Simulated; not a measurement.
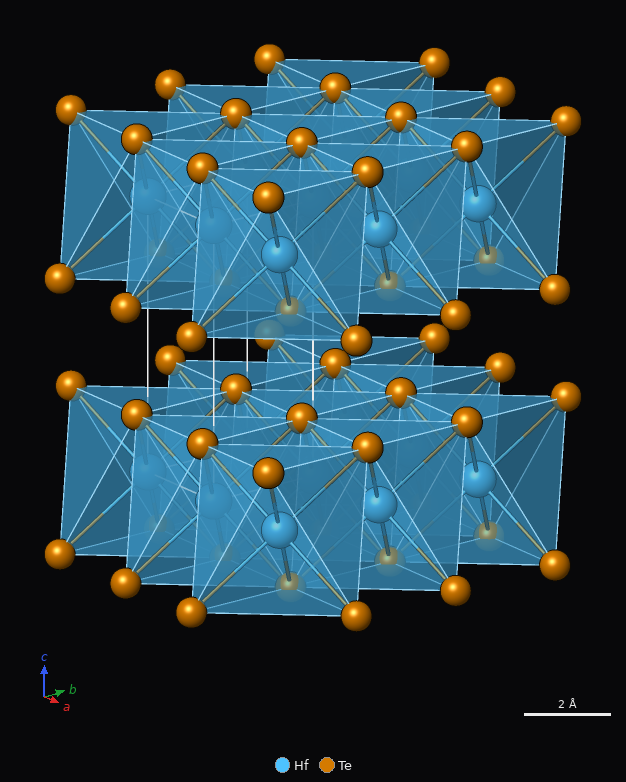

Fig. 1: The input geometry (polyhedral view of the cell of the calculation, repeated 2 × 2 × 1, seen slightly off an axis; polyhedra are completed across the faces of the cell).

## Geometry relaxation of HfTe2 (part 1 of 2)

HfTe2 (P-3m1, 3 atoms in the cell), computed with DFT PBEsol, scalar-relativistic, plane waves, PAW, no spin polarisation.

The structure derives from a Materials Project entry.

Output
```
Engine: dft, x86_64-unknown-linux-gnu
Pseudopotentials: kind: paw
Pseudopotential: Hf, paw, valence charge 26, recommended cutoff 420 eV (normal), Hf.paw
Pseudopotential: Te, paw, valence charge 16, recommended cutoff 420 eV (normal), Te.paw
Functional definition: PBEsol
  exchange = pbesol_x
  correlation = pbesol_c
Crystal: 3 atoms, lattice volume = 86.023 Å³
Basis set: ecut = 420 eV, 1689 PW (Γ), exchange–correlation on 54×54×90 points (8 copies of the dense FFT grid, shifted against one another)
Bands: 35, of which v1, the nominal top of the filled ones, is band 29 counted from 1 (28 counted from 0)
Symmetry: 12 space group operations
Space group: P-3m1 (ITA 164), of the structure as read, at distance tolerance 4.4e-5 Å
k-points: 100 of 864
Non-local potential: Hf, projectors of the file, l = 0: 3, l = 1: 2, l = 2: 2, l = 3: 3
Non-local potential: Te, projectors of the file, l = 0: 2, l = 1: 2, l = 2: 2, l = 3: 2
PAW form: soft (Blöchl's): semilocal exchange-correlation on the pseudo side does not see the compensation charge
PAW frozen core: Hf, regenerated for the run's functional, and the local potential with it (the file was generated under x = pbe(κ = 0.804, μ = 0.2195149727645171), c = pbe(β = 0.06672455060314922))
PAW frozen core: Te, regenerated for the run's functional, and the local potential with it (the file was generated under x = pbe(κ = 0.804, μ = 0.2195149727645171), c = pbe(β = 0.06672455060314922))
PAW one-centre angular grid: Hf, 590 points (default); XC on 64 Gauss nodes
PAW one-centre angular grid: Te, 590 points (default); XC on 64 Gauss nodes
Initial density: superposition of atomic densities (neutral atoms: chi_scale 0, normalization atom), corrected by the library's trained network
Initial wavefunctions: pseudopotential atomic-orbital guess
Functional: x = pbesol(κ = 0.804, μ = 0.12345679012345678), c = pbesol(β = 0.046)
SCF iter   1: F=—  HF=-29403.491424 eV  |F-HF|=—  |Δ(HF+E_count)|=         —  Δρ=2.85e-3  dr2=1.03e-2  ethr=1.77e-3  ⟨swp⟩=5.9  Hψ=13438  notcnv=0
preconditioner: auto → LDOS  [metal: Δε(μ)=0.013 eV  Ē_g=11.499 eV  σ=0.100 eV  W_gap=0.07  n_scr=22 (ndim 8)  ℏωp=21.9 eV  f_vac=0.026  D(μ)=0.81/eV (n_scr^D=2)  β→1.0]
SCF iter   2: F=—  HF=-29403.490332 eV  |F-HF|=—  |Δ(HF+E_count)|=   1.09e-3  Δρ=1.66e-3  dr2=3.98e-3  ethr=1.77e-5  ⟨swp⟩=2.0  Hψ=7121  notcnv=0  defer=55
SCF iter   3: F=—  HF=-29403.488421 eV  |F-HF|=—  |Δ(HF+E_count)|=   1.91e-3  Δρ=3.49e-4  dr2=1.42e-4  ethr=6.87e-6  ⟨swp⟩=2.0  Hψ=6176  notcnv=0  defer=55
SCF iter   4: F=—  HF=-29403.488394 eV  |F-HF|=—  |Δ(HF+E_count)|=   2.67e-5  Δρ=7.40e-5  dr2=4.26e-6  ethr=2.44e-7  ⟨swp⟩=2.0  Hψ=6177  notcnv=0  defer=55
SCF iter   5: F=—  HF=-29403.488399 eV  |F-HF|=—  |Δ(HF+E_count)|=   4.65e-6  Δρ=2.43e-5  dr2=9.66e-7  ethr=7.34e-9  ⟨swp⟩=2.0  Hψ=6286  notcnv=0  defer=55
SCF iter   6: F=-29403.488399 eV  HF=-29403.488399 eV  |F-HF|=1.62e-8  |Δ(HF+E_count)|=   4.17e-7  Δρ=6.89e-6  dr2=1.96e-8  ethr=1.72e-10  ⟨swp⟩=11.2  Hψ=26864  notcnv=0
SCF 1 converged in 6 iterations: F = -29403.488399 eV  dr2 = 1.96e-8
  greatest PAW one-centre occupation: 0.998 electrons in one spin orbital (limit 2), on the Te atom at site 2 (counted from 0), in its partial waves of l = 2
relax step   1: F+E_penalty+E_count = -29403.48839870 eV  Δ(F+E_penalty+E_count) = +0.000e0 eV  max|allowed force component| = 1.646e-1 eV/Å  Δτ_max = 0.0000 Å  P = -0.683 GPa  Ω = 86.023 Å³  (6 SCF iters, dr2 threshold 1.00e-7 eV, accepted)
Crystal: 3 atoms, lattice volume = 86.812 Å³
Basis set: ecut = 420 eV, 1715 PW (Γ), exchange–correlation on 54×54×90 points (8 copies of the dense FFT grid, shifted against one another)
Initial density: handed on by an earlier stage of this run
Initial wavefunctions: those handed on with the density
iter 1 solved again at ethr=4.88e-5 eV; its pass at ethr=3.10e-3 eV (dr2=2.83e-2 eV) is discarded
SCF iter   1: F=—  HF=-29403.485523 eV  |F-HF|=—  |Δ(HF+E_count)|=         —  Δρ=4.25e-3  dr2=2.56e-2  ethr=4.88e-5  ⟨swp⟩=1.0  Hψ=16874  notcnv=0
preconditioner: auto → LDOS  [metal: Δε(μ)=0.017 eV  Ē_g=11.546 eV  σ=0.100 eV  W_gap=0.09  n_scr=22 (ndim 8)  ℏωp=21.8 eV  f_vac=0.039  D(μ)=0.91/eV (n_scr^D=2)  β→1.0]
SCF iter   2: F=—  HF=-29403.491414 eV  |F-HF|=—  |Δ(HF+E_count)|=   5.89e-3  Δρ=4.74e-3  dr2=5.56e-2  ethr=4.41e-5  ⟨swp⟩=2.6  Hψ=7011  notcnv=0
SCF iter   3: F=—  HF=-29403.478848 eV  |F-HF|=—  |Δ(HF+E_count)|=   1.26e-2  Δρ=8.77e-4  dr2=1.10e-3  ethr=4.41e-5  ⟨swp⟩=2.0  Hψ=6531  notcnv=0
SCF iter   4: F=—  HF=-29403.478593 eV  |F-HF|=—  |Δ(HF+E_count)|=   2.55e-4  Δρ=1.12e-4  dr2=1.06e-5  ethr=1.90e-6  ⟨swp⟩=2.0  Hψ=6297  notcnv=0
SCF iter   5: F=—  HF=-29403.478592 eV  |F-HF|=—  |Δ(HF+E_count)|=   1.15e-6  Δρ=2.58e-5  dr2=5.14e-7  ethr=1.83e-8  ⟨swp⟩=2.0  Hψ=6282  notcnv=0
SCF iter   6: F=-29403.478592 eV  HF=-29403.478592 eV  |F-HF|=1.35e-7  |Δ(HF+E_count)|=   8.31e-8  Δρ=8.54e-6  dr2=4.42e-8  ethr=5.17e-10  ⟨swp⟩=11.5  Hψ=31140  notcnv=0
SCF 2 converged in 6 iterations: F = -29403.478592 eV  dr2 = 4.42e-8
relax step   2: F+E_penalty+E_count = -29403.47859161 eV  Δ(F+E_penalty+E_count) = +9.807e-3 eV  max|allowed force component| = 3.582e-1 eV/Å  Δτ_max = 0.0666 Å  P = +1.198 GPa  Ω = 86.812 Å³  energy of the carried Pulay correction = -1.636e-4 eV  (6 SCF iters, dr2 threshold 3.00e-7 eV, rejected (line search))
Crystal: 3 atoms, lattice volume = 86.142 Å³
Basis set: ecut = 420 eV, 1691 PW (Γ), exchange–correlation on 54×54×90 points (8 copies of the dense FFT grid, shifted against one another)
iter 1 solved again at ethr=2.39e-5 eV; its pass at ethr=3.10e-3 eV (dr2=1.39e-2 eV) is discarded
SCF iter   1: F=—  HF=-29403.495642 eV  |F-HF|=—  |Δ(HF+E_count)|=         —  Δρ=3.01e-3  dr2=1.59e-2  ethr=2.39e-5  ⟨swp⟩=2.1  Hψ=15306  notcnv=0
preconditioner: auto → LDOS  [metal: Δε(μ)=0.008 eV  Ē_g=11.532 eV  σ=0.100 eV  W_gap=0.04  n_scr=22 (ndim 8)  ℏωp=21.9 eV  f_vac=0.025  D(μ)=0.85/eV (n_scr^D=2)  β→1.0]
SCF iter   2: F=—  HF=-29403.499903 eV  |F-HF|=—  |Δ(HF+E_count)|=   4.26e-3  Δρ=3.58e-3  dr2=3.85e-2  ethr=2.39e-5  ⟨swp⟩=2.6  Hψ=7017  notcnv=0  recentre
SCF iter   3: F=—  HF=-29403.492001 eV  |F-HF|=—  |Δ(HF+E_count)|=   7.90e-3  Δρ=5.69e-4  dr2=5.44e-4  ethr=2.39e-5  ⟨swp⟩=2.0  Hψ=6629  notcnv=0
SCF iter   4: F=—  HF=-29403.491911 eV  |F-HF|=—  |Δ(HF+E_count)|=   8.99e-5  Δρ=7.88e-5  dr2=6.09e-6  ethr=9.38e-7  ⟨swp⟩=2.0  Hψ=5495  notcnv=0
SCF iter   5: F=—  HF=-29403.491904 eV  |F-HF|=—  |Δ(HF+E_count)|=   6.57e-6  Δρ=1.84e-5  dr2=2.69e-7  ethr=1.05e-8  ⟨swp⟩=2.0  Hψ=6301  notcnv=0
SCF iter   6: F=—  HF=-29403.491905 eV  |F-HF|=—  |Δ(HF+E_count)|=   4.40e-7  Δρ=5.66e-6  dr2=1.60e-8  ethr=4.64e-10  ⟨swp⟩=2.0  Hψ=6402  notcnv=0
SCF iter   7: F=—  HF=-29403.491905 eV  |F-HF|=—  |Δ(HF+E_count)|=   4.47e-9  Δρ=2.32e-6  dr2=4.37e-9  ethr=2.77e-11  ⟨swp⟩=2.3  Hψ=6442  notcnv=0
SCF iter   8: F=—  HF=-29403.491905 eV  |F-HF|=—  |Δ(HF+E_count)|=   1.66e-9  Δρ=7.09e-7  dr2=2.49e-10  ethr=7.53e-12  ⟨swp⟩=2.0  Hψ=6397  notcnv=0
SCF iter   9: F=-29403.491905 eV  HF=-29403.491905 eV  |F-HF|=1.09e-11  |Δ(HF+E_count)|=  1.13e-10  Δρ=1.43e-7  dr2=1.00e-11  ethr=1.00e-12  ⟨swp⟩=7.1  Hψ=17595  notcnv=0
SCF 3 converged in 9 iterations: F = -29403.491905 eV  dr2 = 1.00e-11
relax step   3: F+E_penalty+E_count = -29403.49190479 eV  Δ(F+E_penalty+E_count) = -3.506e-3 eV  max|allowed force component| = 1.205e-3 eV/Å  Δτ_max = 0.0215 Å  P = -0.036 GPa  Ω = 86.142 Å³  energy of the carried Pulay correction = -2.500e-5 eV  (9 SCF iters, accepted)
Crystal: 3 atoms, lattice volume = 86.074 Å³
iter 1 solved again at ethr=2.24e-7 eV; its pass at ethr=3.10e-3 eV (dr2=1.30e-4 eV) is discarded
SCF iter   1: F=—  HF=-29403.491993 eV  |F-HF|=—  |Δ(HF+E_count)|=         —  Δρ=1.82e-4  dr2=1.33e-4  ethr=2.24e-7  ⟨swp⟩=2.0  Hψ=15466  notcnv=0
preconditioner: auto → LDOS  [metal: Δε(μ)=0.007 eV  Ē_g=11.529 eV  σ=0.100 eV  W_gap=0.04  n_scr=22 (ndim 8)  ℏωp=21.9 eV  f_vac=0.026  D(μ)=0.86/eV (n_scr^D=2)  β→1.0]
SCF iter   2: F=—  HF=-29403.492012 eV  |F-HF|=—  |Δ(HF+E_count)|=   1.95e-5  Δρ=2.09e-4  dr2=2.21e-4  ethr=2.24e-7  ⟨swp⟩=3.0  Hψ=6705  notcnv=0
SCF iter   3: F=—  HF=-29403.491978 eV  |F-HF|=—  |Δ(HF+E_count)|=   3.38e-5  Δρ=4.94e-5  dr2=1.06e-5  ethr=2.24e-7  ⟨swp⟩=2.0  Hψ=3981  notcnv=0
SCF iter   4: F=—  HF=-29403.491969 eV  |F-HF|=—  |Δ(HF+E_count)|=   9.66e-6  Δρ=9.56e-6  dr2=5.56e-8  ethr=1.82e-8  ⟨swp⟩=2.0  Hψ=4034  notcnv=0
SCF iter   5: F=—  HF=-29403.491969 eV  |F-HF|=—  |Δ(HF+E_count)|=   4.73e-8  Δρ=3.77e-6  dr2=1.16e-8  ethr=2.39e-11  ⟨swp⟩=10.5  Hψ=25077  notcnv=0
SCF iter   6: F=-29403.491969 eV  HF=-29403.491969 eV  |F-HF|=2.91e-11  |Δ(HF+E_count)|=   8.22e-9  Δρ=1.00e-6  dr2=4.13e-10  ethr=2.00e-11  ⟨swp⟩=7.7  Hψ=19786  notcnv=0
SCF 4 converged in 6 iterations: F = -29403.491969 eV  dr2 = 4.13e-10
relax step   4: F+E_penalty+E_count = -29403.49196863 eV  Δ(F+E_penalty+E_count) = -6.384e-5 eV  max|allowed force component| = 2.713e-3 eV/Å  Δτ_max = 0.0000 Å  P = +0.007 GPa  Ω = 86.074 Å³  energy of the carried Pulay correction = -1.072e-5 eV  (6 SCF iters, dr2 threshold 1.39e-8 eV, accepted)
Initial wavefunctions: pseudopotential atomic-orbital guess (no wavefunctions were taken with the density)
iter 1 solved again at ethr=3.04e-7 eV; its pass at ethr=3.10e-3 eV (dr2=1.76e-4 eV) is discarded
SCF iter   1: F=—  HF=-29403.491974 eV  |F-HF|=—  |Δ(HF+E_count)|=         —  Δρ=4.86e-5  dr2=4.66e-8  ethr=3.04e-7  ⟨swp⟩=3.6  Hψ=21392  notcnv=0
eigensolver tolerance schedule: the retry pair's looser diagonalisation over-reported the residual by 3781.31 of it (diagonalisation noise at 0.59 of the residual, at the tolerance the schedule requests for it); recorded, not acted on — ethr = c·dr2/N_el stays at c = 1.0e-1
preconditioner: auto → LDOS  [metal: Δε(μ)=0.010 eV  Ē_g=11.528 eV  σ=0.100 eV  W_gap=0.05  n_scr=22 (ndim 8)  ℏωp=21.9 eV  f_vac=0.026  D(μ)=0.86/eV (n_scr^D=2)  β→1.0]
SCF iter   2: F=—  HF=-29403.491980 eV  |F-HF|=—  |Δ(HF+E_count)|=   6.17e-6  Δρ=1.55e-6  dr2=3.13e-9  ethr=8.03e-11  ⟨swp⟩=3.1  Hψ=7733  notcnv=0
SCF iter   3: F=—  HF=-29403.491980 eV  |F-HF|=—  |Δ(HF+E_count)|=   1.08e-9  Δρ=1.56e-6  dr2=6.38e-9  ethr=5.40e-12  ⟨swp⟩=2.2  Hψ=6434  notcnv=0
SCF iter   4: F=—  HF=-29403.491980 eV  |F-HF|=—  |Δ(HF+E_count)|=   2.07e-9  Δρ=1.43e-7  dr2=4.61e-11  ethr=5.40e-12  ⟨swp⟩=2.0  Hψ=6401  notcnv=0
SCF iter   5: F=-29403.491980 eV  HF=-29403.491980 eV  |F-HF|=3.64e-12  |Δ(HF+E_count)|=    0.00e0  Δρ=6.17e-8  dr2=3.57e-12  ethr=1.00e-12  ⟨swp⟩=7.0  Hψ=17189  notcnv=0
SCF 5 converged in 5 iterations: F = -29403.491980 eV  dr2 = 3.57e-12
relax step   5: F+E_penalty+E_count = -29403.49198026 eV  Δ(F+E_penalty+E_count) = -1.163e-5 eV  max|allowed force component| = 2.727e-3 eV/Å  Δτ_max = 0.0000 Å  P = +0.007 GPa  Ω = 86.074 Å³  stress off target by 3.24e-2 GPa  SCF on the basis re-selected at this cell (its energy is not comparable with the rows above)  (5 SCF iters)
```

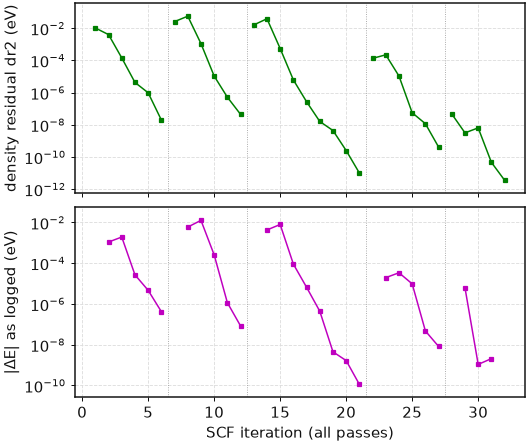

Fig. 2: Convergence of the self-consistent field: density residual dr2 and size of the energy change against the SCF iteration. The dotted lines part the SCF passes of the relaxation: geometry steps, rejected trials and re-solves on a re-selected basis. The 5 passes take 5 to 9 iterations each, 32 in all.

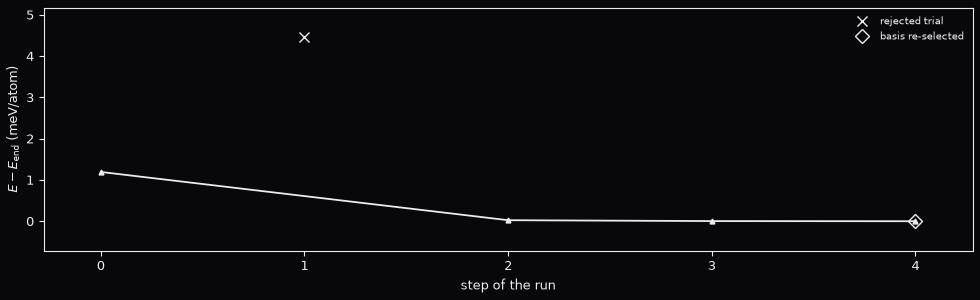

Fig. 3: Progress of the relaxation, step by step (the first geometry is step 0 here and step 1 in the log).

Time and hardware: a run of the PBEsol cell relaxation behind this (3 atoms in its input) needed 76 s of wall time on one thread of Intel Xeon Platinum 8488C (Sapphire Rapids), with a peak memory of 0.67 GiB. Launch command: `dft run input.yaml --threads 1 --pin off --max-ram 2560MiB --backend cpu --events-out ev --progress --plain --runs-dir out`. The host was shared, and the program was a development build.
